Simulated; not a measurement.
## TiO$_{2}$: single-point calculation (part 1 of 2)

System: TiO$_{2}$ (slab, 24 atoms in the cell).
Method: DFT PBE+D3(BJ), scalar-relativistic, plane waves, PAW, no spin polarisation.

The structure derives from an entry of the Crystallography Open Database. It belongs to a series of runs on one base structure; here: the slab at its places in the relaxed adsorbed structure. Figures and captions count atoms from 1; the log counts them from 0 in places.

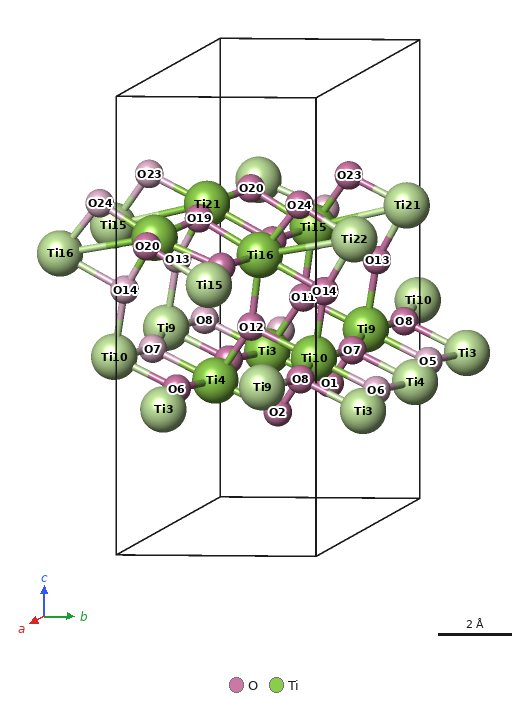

Figure 1. The input geometry (ball-and-stick view of the cell of the calculation, with the vacuum cut short, seen slightly off an axis; neighbours outside the cell are drawn fainter; atoms are numbered from 1 in the order of the input).

Summary

```csv
quantity,value
outcome,converged
electrons treated,192
free energy,−29109.5518 eV
"vacuum level above the Fermi level, top face",5.84 eV
"vacuum level above the Fermi level, bottom face",5.67 eV
Fermi energy,−1.754 eV
gap on the k-point mesh,2.10 eV
vacuum level above the Fermi level (upper face),5.84 eV
largest force (length of the vector),4.541 eV/Å
hardware,"8 threads of Intel Xeon @ 2.50GHz (Skylake/Cascade Lake), 192 GiB of memory available, shared host"
wall time,13 s (CPU time 92 s)
peak memory,2.1 GiB
```

The input
```yaml
crystal:
  lattice:
    - [7.5747420722, 0.0, 0.0]
    - [-1.8936855181, 5.1466543507, 0.0]
    - [0.0, 0.0, 25.2243571371]
  atoms:
    - { symbol: O, position: [0.1576574043, 0.6306296174, 0.3171537715] }
    - { symbol: O, position: [0.6576574043, 0.6306296174, 0.3171537715] }
    - { symbol: Ti, position: [0.067691746, 0.270766984, 0.3462082272] }
    - { symbol: Ti, position: [0.567691746, 0.270766984, 0.3462082272] }
    - { symbol: O, position: [0.2995803408, 0.1983213634, 0.3520573148] }
    - { symbol: O, position: [0.7995803408, 0.1983213634, 0.3520573148] }
    - { symbol: O, position: [0.4777260876, 0.9109043506, 0.3752626829] }
    - { symbol: O, position: [0.9777260876, 0.9109043506, 0.3752626829] }
    - { symbol: Ti, position: [0.2096146825, 0.83845873, 0.3811117705] }
    - { symbol: Ti, position: [0.7096146825, 0.83845873, 0.3811117705] }
    - { symbol: O, position: [0.1196490241, 0.4785960966, 0.4101662261] }
    - { symbol: O, position: [0.6196490241, 0.4785960966, 0.4101662261] }
    - { symbol: O, position: [0.2222947795, 0.9001607733, 0.4593498404] }
    - { symbol: O, position: [0.7272793156, 0.8994186939, 0.4573568634] }
    - { symbol: Ti, position: [0.1342307905, 0.5334310045, 0.4901055326] }
    - { symbol: Ti, position: [0.6294050201, 0.5256158399, 0.4908301131] }
    - { symbol: O, position: [0.3618562085, 0.4498545886, 0.489579451] }
    - { symbol: O, position: [0.8642866879, 0.4548547281, 0.492635279] }
    - { symbol: O, position: [0.5469350891, 0.1781530667, 0.5258027808] }
    - { symbol: O, position: [0.0410266863, 0.1748195202, 0.5264254864] }
    - { symbol: Ti, position: [0.2673210591, 0.0730679564, 0.523619127] }
    - { symbol: Ti, position: [0.769001588, 0.0717015228, 0.5182900267] }
    - { symbol: O, position: [0.1957473164, 0.7465209941, 0.5519319863] }
    - { symbol: O, position: [0.6788880205, 0.750033135, 0.5504395196] }
basis:
  ecutwfc: 420
kpoints:
  mp_grid: { grid: [2, 3, 1] }
hamiltonian:
  xc: pbe
  dispersion: d3bj
scf:
  occupations: { method: gaussian, width: 0.05 }
output:
  forces: true
  eigenvalues: true
  write_density: true
  volumetric_format: npy
efield:
  axis: 3
  dipole_correction: true
  ramp_width: 0.04
```

Launched with:
```bash
dft run input.yaml --threads 8 --pin off --max-ram 20480MiB --backend cpu --events-out ev --progress --plain --runs-dir out
```

Log
```
Engine: dft, x86_64-unknown-linux-gnu
Pseudopotentials: kind: paw
Pseudopotential: O, paw, valence charge 6, recommended cutoff 420 eV (normal), O.paw
Pseudopotential: Ti, paw, valence charge 12, recommended cutoff 420 eV (normal), Ti.paw
Functional definition: PBE
  parameter kappa = 0.804
  parameter beta = 0.06672455060314922
  exchange = pbe_x(kappa = kappa, mu = beta*pi^2/3)
  correlation = pbe_c(beta = beta)
Crystal: 24 atoms, lattice volume = 983.361 Å³
Basis set: ecut = 420 eV, 19189 PW (Γ), exchange–correlation on 108×80×360 points (8 copies of the dense FFT grid, shifted against one another)
Bands: 120, of which v1, the nominal top of the filled ones, is band 96 counted from 1 (95 counted from 0)
Symmetry: 1 space group operations
Space group: P1 (ITA 1), of the structure as read, at distance tolerance 9.9e-5 Å
k-points: 4 of 6 (time reversal used)
Non-local potential: O, projectors of the file, l = 0: 2, l = 1: 2, l = 2: 1
Non-local potential: Ti, projectors of the file, l = 0: 3, l = 1: 2, l = 2: 3, l = 3: 1
PAW form: soft (Blöchl's): semilocal exchange-correlation on the pseudo side does not see the compensation charge
PAW one-centre angular grid: O, 110 points (default); XC on 64 Gauss nodes
PAW one-centre angular grid: Ti, 590 points (default); XC on 64 Gauss nodes
Initial density: superposition of atomic densities (neutral atoms: chi_scale 0, normalization atom), corrected by the library's trained network
Initial wavefunctions: pseudopotential atomic-orbital guess
Functional: x = pbe(κ = 0.804, μ = 0.2195149727645171), c = pbe(β = 0.06672455060314922)
SCF iter   1: F=—  HF=-29109.537216 eV  |F-HF|=—  |Δ(HF+E_count)|=         —  Δρ=2.85e-3  dr2=7.27e-2  ethr=1.77e-3  p=-0.027 e·Å  D=-4.96e-3 V/Å  ΔV_dip=0.13 eV  dr2_dipole=7.61e-4  V_vac-E_F(+/−)=5.80/5.68 eV  ⟨swp⟩=6.5  Hψ=1911  notcnv=0
efield: sawtooth ramp at fractional position 0.9145 (placed from the atoms, in the widest stretch of the axis that holds none; the zero of the levels goes with the place), width 0.0400; the density the first Hamiltonian is built on has a dipole p = -0.027 e·Å; the dipole correction subtracts the counter field D = -4.96e-3 V/Å, which shifts the + side's vacuum level by +0.13 eV against the − side's; the planar-averaged density in the ramp window peaks in size at 4.6e-6 e/Å³
preconditioner: auto → Resta (q_TF=auto, 2.078 Å⁻¹)  ε∞=3.1  [insulator: Δε(μ)=2.070 eV  Ē_g=9.298 eV  σ=0.050 eV  W_gap=1.00  n_scr=152 (ndim 8)  ℏωp=13.4 eV  f_vac=0.685  D(μ)=0.00/eV (n_scr^D=0)  ε∞_Penn≈3.1  vacuum switching on, ρ_ref=6.3e-3 e/Å³]
SCF iter   2: F=—  HF=-29109.554389 eV  |F-HF|=—  |Δ(HF+E_count)|=   1.72e-2  Δρ=2.40e-3  dr2=5.88e-2  ethr=3.79e-5  p=-0.042 e·Å  D=-7.72e-3 V/Å  ΔV_dip=0.19 eV  dr2_dipole=9.47e-4  V_vac-E_F(+/−)=5.86/5.67 eV  ⟨swp⟩=2.0  Hψ=827  notcnv=0  defer=67
SCF iter   3: F=—  HF=-29109.547875 eV  |F-HF|=—  |Δ(HF+E_count)|=   6.51e-3  Δρ=9.79e-4  dr2=5.15e-3  ethr=3.06e-5  p=-0.032 e·Å  D=-5.90e-3 V/Å  ΔV_dip=0.15 eV  dr2_dipole=5.63e-5  V_vac-E_F(+/−)=5.82/5.67 eV  ⟨swp⟩=2.2  Hψ=641  notcnv=0  defer=67
SCF iter   4: F=—  HF=-29109.551244 eV  |F-HF|=—  |Δ(HF+E_count)|=   3.37e-3  Δρ=6.41e-4  dr2=4.13e-3  ethr=2.68e-6  p=-0.035 e·Å  D=-6.44e-3 V/Å  ΔV_dip=0.16 eV  dr2_dipole=7.79e-6  V_vac-E_F(+/−)=5.83/5.67 eV  ⟨swp⟩=2.0  Hψ=659  notcnv=0  defer=67
SCF iter   5: F=—  HF=-29109.551166 eV  |F-HF|=—  |Δ(HF+E_count)|=   7.81e-5  Δρ=1.17e-4  dr2=9.42e-5  ethr=2.15e-6  p=-0.034 e·Å  D=-6.33e-3 V/Å  ΔV_dip=0.16 eV  dr2_dipole=2.24e-8  V_vac-E_F(+/−)=5.83/5.67 eV  ⟨swp⟩=2.0  Hψ=612  notcnv=0  defer=67
SCF iter   6: F=—  HF=-29109.551747 eV  |F-HF|=—  |Δ(HF+E_count)|=   5.81e-4  Δρ=6.86e-5  dr2=3.15e-5  ethr=4.90e-8  p=-0.035 e·Å  D=-6.35e-3 V/Å  ΔV_dip=0.16 eV  dr2_dipole=4.11e-8  V_vac-E_F(+/−)=5.83/5.67 eV  ⟨swp⟩=2.2  Hψ=771  notcnv=0  defer=35
SCF iter   7: F=—  HF=-29109.551766 eV  |F-HF|=—  |Δ(HF+E_count)|=   1.83e-5  Δρ=3.38e-5  dr2=9.86e-6  ethr=1.64e-8  p=-0.035 e·Å  D=-6.38e-3 V/Å  ΔV_dip=0.16 eV  dr2_dipole=3.73e-8  V_vac-E_F(+/−)=5.83/5.67 eV  ⟨swp⟩=2.0  Hψ=596  notcnv=0  defer=35
SCF iter   8: F=—  HF=-29109.551770 eV  |F-HF|=—  |Δ(HF+E_count)|=   4.85e-6  Δρ=1.52e-5  dr2=2.00e-6  ethr=5.14e-9  p=-0.035 e·Å  D=-6.41e-3 V/Å  ΔV_dip=0.16 eV  dr2_dipole=1.50e-9  V_vac-E_F(+/−)=5.84/5.67 eV  ⟨swp⟩=2.0  Hψ=600  notcnv=0  defer=35
SCF iter   9: F=—  HF=-29109.551771 eV  |F-HF|=—  |Δ(HF+E_count)|=   5.41e-7  Δρ=6.98e-6  dr2=4.24e-7  ethr=1.04e-9  p=-0.035 e·Å  D=-6.41e-3 V/Å  ΔV_dip=0.16 eV  dr2_dipole=1.40e-8  V_vac-E_F(+/−)=5.84/5.67 eV  ⟨swp⟩=2.0  Hψ=619  notcnv=0  defer=35
SCF iter  10: F=-29109.551772 eV  HF=-29109.551772 eV  |F-HF|=6.14e-8  |Δ(HF+E_count)|=   6.34e-7  Δρ=2.81e-6  dr2=8.49e-8  ethr=5.21e-11  p=-0.035 e·Å  D=-6.42e-3 V/Å  ΔV_dip=0.16 eV  dr2_dipole=1.99e-10  V_vac-E_F(+/−)=5.84/5.67 eV  ⟨swp⟩=12.8  Hψ=2165  notcnv=0
SCF 1 converged in 10 iterations: F = -29109.551772 eV  dr2 = 8.49e-8
  greatest PAW one-centre occupation: 0.999 electrons in one spin orbital (limit 2), on the Ti atom at site 9 (counted from 0), in its partial waves of l = 0
```

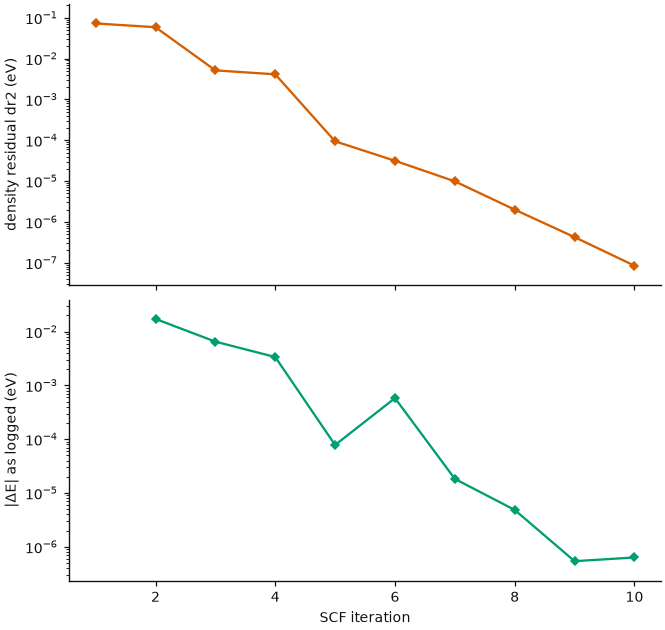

Figure 2. Convergence of the self-consistent field: density residual dr2 and size of the energy change against the SCF iteration. The residual falls at every step.

```
SCF converged after 10 iterations
Free energy (F): -29109.551772 eV
Harris-Foulkes:  -29109.551772 eV  (|F-HF|=6.14e-8)
Internal energy: -29109.551772 eV  (E = F + TS)
E sigma→0 (E₀):  -29109.551772 eV
Fermi energy:    -1.754102 eV
Dipole field:    D = -0.006415 V/Å  (p = -0.034859 e·Å, saw-weighted, corrected)
Work function:   Φ+ = 5.8356 eV   Φ− = 5.6738 eV
Levels:          The Fermi level and band energies are counted from a zero that moves with the ramp; work functions are not
--- Per-component energies (eV) ---
  E_band       = -3771.650247
  E_kinetic    = 4963.605764
  E_local      = -206624.122403  (includes V_loc(G=0)·N_el)
  E_nonlocal   = 790.809947
  E_hartree    = 100742.555460
  E_xc         = -1962.064300
  E_vxc        = -2483.551618  (∫ρ·V_xc dr)
  E_paw        = -10887.374260  (= ΣΔE_a)
  E_vpaw       = -1903.532967  (= ΣTr[D̂ρ^β])
  E_aug_tail   = 0.040090  (compensation charges beyond the density's cutoff)
  E_efield     = 0.000112  (sawtooth field / dipole correction)
  E_vefield    = 0.012261  (∫n·V_field dr)
  E_ewald      = 83870.745995
  E_disp       = -3.748176  (pairwise vdW)
  E_smearing   = -0.000000  (= −TS)
  E_closure    = 0.000000  (closes the sum)
  Σ components = -29109.551772   (vs F -29109.551772, Δ=0.00e0)
--- Forces (eV/Å), atoms counted from 1 ---
  atom   1  O     -0.00151806    -1.52106795     1.12855971
  atom   2  O      0.00271864    -1.60981409     1.07144619
  atom   3  Ti    -0.00510488     3.95808973     2.00680459
  atom   4  Ti     0.00324115     4.06359760     2.02675527
  atom   5  O     -0.02286825     0.19264624    -1.08381189
  atom   6  O      0.02376501     0.22118509    -1.09693158
  atom   7  O     -0.05492874     0.32171079     0.08816194
  atom   8  O      0.05444173     0.35618911     0.00981751
  atom   9  Ti    -0.02101303    -2.08634728    -1.79782743
  atom  10  Ti     0.01673844    -2.20253540    -2.22822306
  atom  11  O     -0.04190540    -0.79524482    -0.10077352
  atom  12  O      0.04165627    -0.89380336    -0.13099828
  atom  13  O      0.00983693     0.21745290     0.43792267
  atom  14  O      0.00850085     0.00401573    -0.15258459
  atom  15  Ti    -0.05544251     0.05090712     0.41076287
  atom  16  Ti     0.05727579     0.29343152     0.51612764
  atom  17  O     -0.09082811    -0.17861844     0.34708570
  atom  18  O      0.08077612     0.03975238    -0.06211373
  atom  19  O     -0.49579832    -0.02201064     0.23411468
  atom  20  O      0.53497728     0.01384031     0.26584093
  atom  21  Ti     0.03601017    -0.95852912    -1.46093091
  atom  22  Ti    -0.05886580    -0.33879652     0.26446292
  atom  23  O     -0.14466809     0.62282072    -0.23704027
  atom  24  O      0.12300109     0.25108625    -0.45664397
  max |Σ_I F_I| component: 4.21e-5 eV/Å
--- Band table (eV) ---
```
